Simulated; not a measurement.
Structure data:

```
CELL_PARAMETERS angstrom
4.52621 0.00000 0.00000
0.00000 4.52621 0.00000
0.00000 0.00000 6.30882
ATOMIC_POSITIONS crystal
In 0.00000 0.00000 0.02440
Sb 0.00000 0.00000 0.47560
In 0.50000 0.50000 0.52440
Sb 0.50000 0.50000 0.97560
```

**Summarise the structure in words.**

Its composition is InSb. The symmetry is that of I4mm (No. 107), on a body-centred tetragonal lattice. Atoms per cell: 4 (2 In, 2 Sb). Each In atom has six Sb in a distorted octahedral arrangement at 2.85 to 3.46 Å around it. The coordination shell of Sb holds six In in a distorted octahedral arrangement at 2.85 to 3.46 Å. The bonds build a three-dimensional framework.

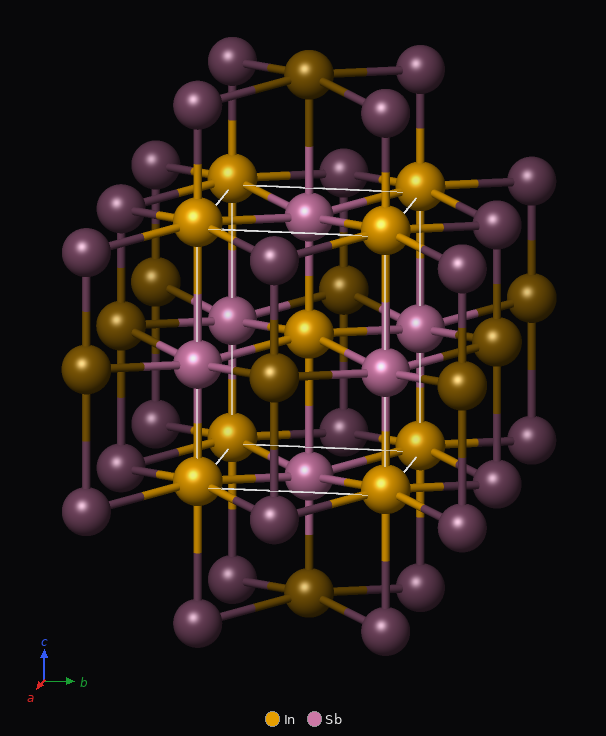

The crystal in a ball-and-stick representation, seen slightly off an axis. Atoms at the boundary of the conventional unit cell (the box) are drawn once for each face, edge or corner they touch. The first bonded neighbours in the surrounding cells are also shown, in fainter colours. Colours: indium orange, antimony pink.

Its origin is a structure listed in the Materials Project. The cell was then strained or its atoms displaced on purpose. It was run through an electronic-structure code as a DFT input.

At this level of theory the cell isn't at rest (stretched, at -5 GPa), so its distances can differ from those at equilibrium, the more so the softer the solid.

Timing: the PBEsol single point behind this (2 atoms in its input) needed 22 s of wall time on one thread (processor not recorded). Command: `dft run input.yaml --threads 1 --pin off --max-ram 1331MiB --backend cpu --events-out ev --progress --plain --runs-dir out`. The program was a development build.
